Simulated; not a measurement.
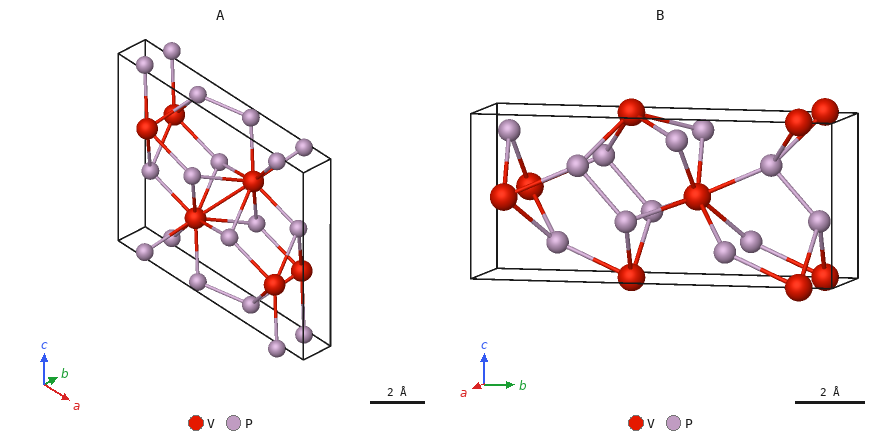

Two structures of VP₂, each relaxed to rest (conventional cells in solid outline, small ones repeated, not to one scale). Method: DFT PBEsol, scalar-relativistic, plane waves, PAW, without spin polarisation.

### Which structures are these?

A: 12 atoms a cell on a base-centred monoclinic lattice, C2/m. B: 12 atoms a cell on a base-centred orthorhombic lattice, Cmc2_1.

### A or B: which is lower in energy?

A is lower, by 97 meV/atom at this level of theory (energies at zero smearing). Volumes: A 13.2, B 13.5 Å³/atom.

One or both may be structure types tried for this composition rather than known phases.

Timing: of two timed runs behind this (PBEsol cell relaxation), the shorter needed 99 s of wall time and the longer 3.6 min, on one thread of Intel Xeon 6975P-C (Granite Rapids), where recorded. Some shared hosts; development build.
